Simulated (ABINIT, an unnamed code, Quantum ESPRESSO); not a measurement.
Misses of the computed equilibrium volume against measured values for 7 crystals, in order of the measured value (8.16 to 35.91 Å³/atom). Calculated with ABINIT, the unnamed code, Quantum ESPRESSO for static lattices; spin-orbit coupling is off unless named.

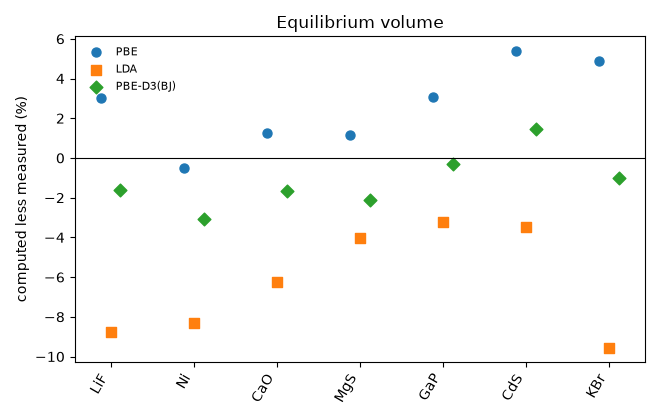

Read the plot: how do the levels err?

Answer. PBE-D3(BJ) lies closest. Mean absolute errors: PBE-D3(BJ) 1.6, PBE 2.8, LDA 6.2 %; mean signed errors: PBE +2.6, LDA -6.2, PBE-D3(BJ) -1.2. The worst miss is LDA on KBr (-9.5). Measured values are compiled from printed reference works.

The unnamed code was a development build. The version of Quantum ESPRESSO was 7.5.
